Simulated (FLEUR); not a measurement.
## SnSe: 7 runs along one coordinate

System: SnSe (Fm-3m, 2 atoms in the cell).
Method: Kohn-Sham DFT of a periodic cell, PBEsol, all-electron, no spin polarisation (FLEUR MaX-R8.1 (later development tree)).

The 7 runs differ only in the geometry, by an even scaling of the cell at fixed fractional positions. The structure derives from an entry of the Crystallography Open Database.

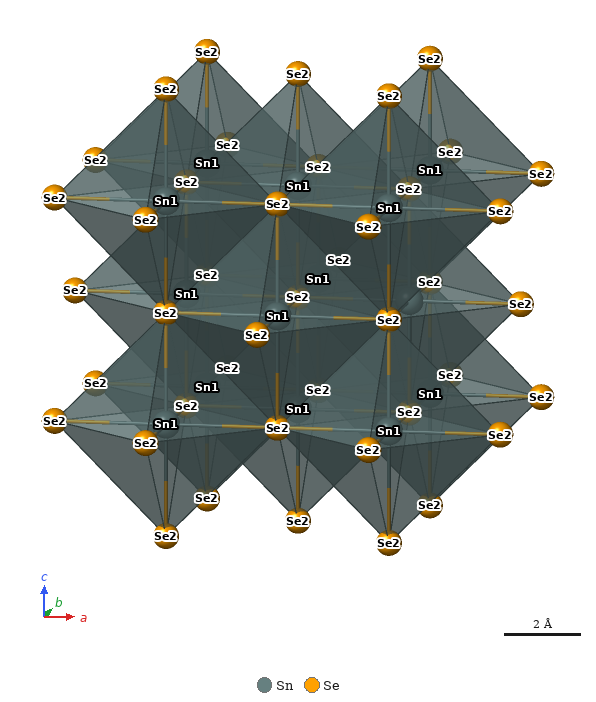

Figure 1. The structure of run 4 (polyhedral view of the cell 4 times as large as that of the calculation, set on its symmetry axes, seen slightly off an axis; polyhedra are completed across the faces of the cell; atoms are numbered from 1 in the order of the input). An atom can appear more than once, as a periodic image.

### Input of run 4
```
<?xml version="1.0" encoding="UTF-8" standalone="no"?>
<fleurInput fleurInputVersion="0.39">
   <comment>
      SnSe                                                                                                
   </comment>
   <calculationSetup>
      <cutoffs Kmax="4.1" Gmax="12.7" GmaxXC="12.7" numbands="0"/>
      <scfLoop itmax="60" minDistance="0.00001" maxIterBroyd="15" imix="Anderson" alpha="0.05" precondParam="0.0" spinf="2.0" sdNocoIR="T"/>
      <coreElectrons ctail="T" frcor="F" kcrel="0" coretail_lmax="0"/>
      <xcFunctional name="PBEs" relativisticCorrections="F"/>
      <magnetism jspins="1"/>
      <soc l_soc="F" theta="0.0" phi="0.0" spav="F"/>
      <expertModes spex="0" secvar="F"/>
      <geometryOptimization l_f="T" forcealpha="1.0" forcemix="BFGS" epsdisp="0.0005" epsforce="0.0002"/>
      <ldaU l_linMix="F" mixParam="0.05" spinf="1.0"/>
   </calculationSetup>
   <cell>
      <bzIntegration valenceElectrons="38.0" mode="hist" fermiSmearingEnergy="0.00183747">
         <kPointListSelection listName="default-1"/>
         <!-- k-points included here -->
         <xi:include xmlns:xi="http://www.w3.org/2001/XInclude" href="kpts.xml"> </xi:include>
      </bzIntegration>
      <!-- symmetry operations included here -->
      <xi:include xmlns:xi="http://www.w3.org/2001/XInclude" href="sym.xml"> </xi:include>
      <bulkLattice scale="1.0">
         <bravaisMatrix>
            <row-1>    0.0000000000000000     5.6880756350459993     5.6880756350459993</row-1>
            <row-2>    5.6880756350459993     0.0000000000000000     5.6880756350459993</row-2>
            <row-3>    5.6880756350459993     5.6880756350459993     0.0000000000000000</row-3>
         </bravaisMatrix>
      </bulkLattice>
   </cell>
   <atomSpecies>
      <species name="Tin (Sn)" element="Sn" atomicNumber="50">
         <mtSphere radius="2.63" gridPoints="879" logIncrement="0.015"/>
         <atomicCutoffs lmax="10" lnonsphr="10"/>
         <electronConfig flipSpins="F">
            <coreConfig>(1s1/2) (2s1/2) (2p1/2) (2p3/2) (3s1/2) (3p1/2) (3p3/2) (3d3/2) (3d5/2)</coreConfig>
            <valenceConfig>(4s1/2) (4p1/2) (4p3/2) (5s1/2) (4d3/2) (4d5/2) (5p1/2) (5p3/2)</valenceConfig>
            <stateOccupation state="(5p1/2)" spinUp="0.333333" spinDown="0.333333"/>
            <stateOccupation state="(5p3/2)" spinUp="0.666667" spinDown="0.666667"/>
         </electronConfig>
         <energyParameters s="5" p="5" d="4" f="4"/>
         <lo type="SCLO" l="0" n="4" eDeriv="0"/>
         <lo type="SCLO" l="1" n="4" eDeriv="0"/>
         <lo type="SCLO" l="1" n="4" eDeriv="1"/>
         <lo type="SCLO" l="2" n="4" eDeriv="2"/>
         <lo type="SCLO" l="3" n="4" eDeriv="2"/>
      </species>
      <species name="Selenium (Se)" element="Se" atomicNumber="34">
         <mtSphere radius="2.48" gridPoints="847" logIncrement="0.015"/>
         <atomicCutoffs lmax="10" lnonsphr="10"/>
         <electronConfig flipSpins="F">
            <coreConfig>(1s1/2) (2s1/2) (2p1/2) (2p3/2) (3s1/2) (3p1/2) (3p3/2)</coreConfig>
            <valenceConfig>(3d3/2) (3d5/2) (4s1/2) (4p1/2) (4p3/2)</valenceConfig>
            <stateOccupation state="(4p1/2)" spinUp="0.666667" spinDown="0.666667"/>
            <stateOccupation state="(4p3/2)" spinUp="1.333333" spinDown="1.333333"/>
         </electronConfig>
         <energyParameters s="4" p="4" d="4" f="4"/>
         <lo type="SCLO" l="2" n="3" eDeriv="0"/>
         <lo type="SCLO" l="0" n="4" eDeriv="2"/>
         <lo type="SCLO" l="1" n="4" eDeriv="2"/>
         <lo type="SCLO" l="3" n="4" eDeriv="2"/>
      </species>
   </atomSpecies>
   <atomGroups>
      <atomGroup species="Tin (Sn)">
         <relPos label="                   1">.0000000000 .0000000000 .0000000000</relPos>
         <force calculate="T" relaxXYZ="TTT"/>
      </atomGroup>
      <atomGroup species="Selenium (Se)">
         <relPos label="                   2">1.000/2.000 1.000/2.000 1.000/2.000</relPos>
         <force calculate="T" relaxXYZ="TTT"/>
      </atomGroup>
   </atomGroups>
   <output dos="F" band="F" slice="F">
      <checks vchk="F" cdinf="F"/>
      <bandDOS minEnergy="-.5*Htr" maxEnergy="0.5*Htr" sigma="0.015" storeEVData="T"/>
      <vacuumDOS vacdos="F" integ="F" star="F" nstars="0" locx1="0.0" locy1="0.0" locx2="0.0" locy2="0.0" nstm="0" tworkf="0.0"/>
      <unfoldingBand unfoldBand="F" supercellX="1" supercellY="1" supercellZ="1"/>
      <plotting iplot="0" polar="F">
         <plot TwoD="T" vec1="  1.0  0.0  0.0" vec2="  0.0  1.0  0.0" vec3="  0.0  0.0  1.0" zero="  0.0  0.0  0.0" file="plot"/>
      </plotting>
      <chargeDensitySlicing numkpt="0" minEigenval="0.0" maxEigenval="0.0" nnne="0" pallst="F"/>
      <specialOutput eonly="F"/>
      <moessbauerParams electricFieldGradient="T" isomerShift="T" coreHyperfine="T" valenceHyperfine="T"/>
      <magneticCircularDichroism mcd="F" energyLo="-10.0" energyUp="0.0"/>
   </output>
  <!-- We include the file relax.xml here to enable relaxations (see documentation) -->
  <xi:include xmlns:xi="http://www.w3.org/2001/XInclude" href="relax.xml"> <xi:fallback/> </xi:include>
</fleurInput>
```

Command:
```bash
inpgen -f crystal.txt -profile fastHighL; fleur_MPI
```

Run 2 has the same physical settings and fractional positions; its lattice vectors (Å) are:
```
   0.000000    2.969319    2.969319
   2.969319    0.000000    2.969319
   2.969319    2.969319    0.000000
```

### Results, with one run withheld

| run | volume per atom (Å³) | free energy per atom, from the lowest run given (meV) | gap on the mesh (eV) |
| --- | --- | --- | --- |
| 1 | 25.635 | 1.58 | 0.76 |
| 2 | 26.180 | ? | ? |
| 3 | 26.725 | 0.00 | 0.73 |
| 4 | 27.271 | 4.87 | 0.65 |
| 5 | 27.816 | 12.95 | 0.57 |
| 6 | 28.362 | 23.95 | 0.49 |
| 7 | 28.907 | 37.58 | 0.41 |

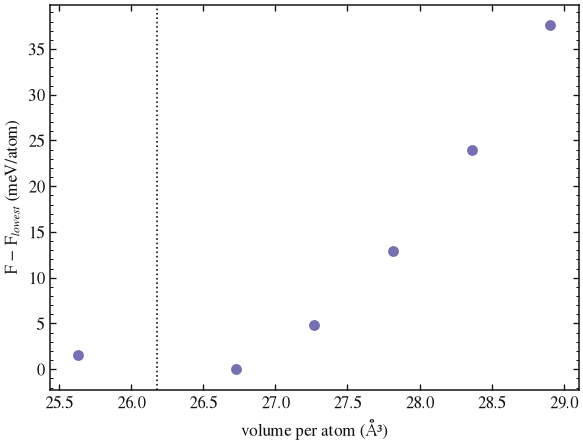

Figure 2. Free energy per atom of the runs given; the dotted line marks run 2.

Estimate the energy of run 2 from the others.

A cubic polynomial in V^(−2/3) (the Birch–Murnaghan form), fitted to the 6 runs given, misses them by at most 0.01 meV per atom. With x = V^(−2/3) − 0.10998 Å⁻², it reads F = 6.7301 − 5064.8 x + 7.979e+05 x² + 8.1169e+05 x³ (meV per atom). At run 2 it gives −1.22 meV per atom, and the run itself gives −1.24. The fit has its minimum at 26.277 Å³ per atom, where V d²F/dV² gives 55.9 GPa: the bulk modulus at this level, since symmetry fixes the shape and the positions. The gap on the mesh goes, without turning, from 0.76 eV in run 1 to 0.41 eV in run 7; run 2 has 0.75 eV. These are gaps of this functional on this mesh, which can miss the band edges; they aren't the measured gap.

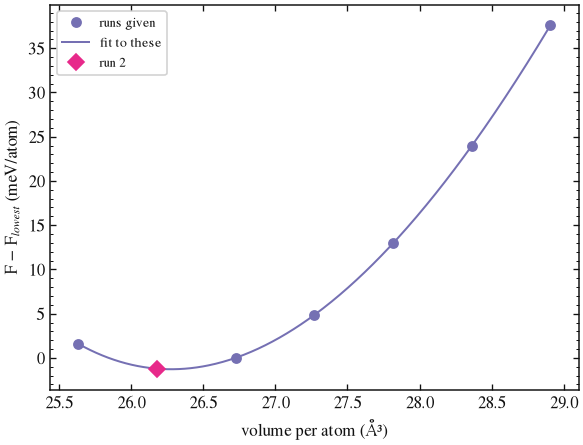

Figure 3. The fit and the withheld run.

### Output (run 2)
```
Welcome to FLEUR        (www.flapw.de)
      MaX-Release 8.1          (www.max-centre.eu)

 ========== k-point set info ==========
 Selected k-point list: default-1
 k-point list type: mesh
 8 x 8 x 8
 Number of k points: 29

 ------------Calculation Setup---------------------------
 Number of MPI-tasks      :            1
 Number of PE/node        :            1
 Number of OMP-threads    :            1
 Most efficient MPI parallelization for:
           1          29
 Additional eigenvalue parallelization possible
 Number of basis functions:          498
 Approximate size of matrices (H+S) per k-point:         0.004 GB
 --------------------------------------------------------

 Iteration:     1   Distance:       4.70784806 me/bohr^3

 Iteration:     2   Distance:       4.27285992 me/bohr^3

 Iteration:     3   Distance:       2.23984263 me/bohr^3

 Iteration:     4   Distance:       0.89007953 me/bohr^3

 Iteration:     5   Distance:       0.65848532 me/bohr^3

 Iteration:     6   Distance:       0.08100792 me/bohr^3

 Iteration:     7   Distance:       0.06598777 me/bohr^3

 Iteration:     8   Distance:       0.02188165 me/bohr^3

 Iteration:     9   Distance:       0.00319226 me/bohr^3

 Iteration:    10   Distance:       0.00296886 me/bohr^3

 Iteration:    11   Distance:       0.00032298 me/bohr^3

 Iteration:    12   Distance:       0.00004666 me/bohr^3

 Iteration:    13   Distance:       0.00002506 me/bohr^3

 Iteration:    14   Distance:       0.00000413 me/bohr^3

 ********************************************************************
 Run finished successfully
 Stop message:
   all done
 ********************************************************************
```

Wall-clock times with 2 atoms in the input: PBEsol equation of state (6 runs), 37 to 43 s each; PBEsol single point, 69 s. They ran on one thread of Intel Xeon Platinum 8375C (Ice Lake). The times give a sense of scale, and aren't a controlled comparison. The hosts were shared, so the times are rough.
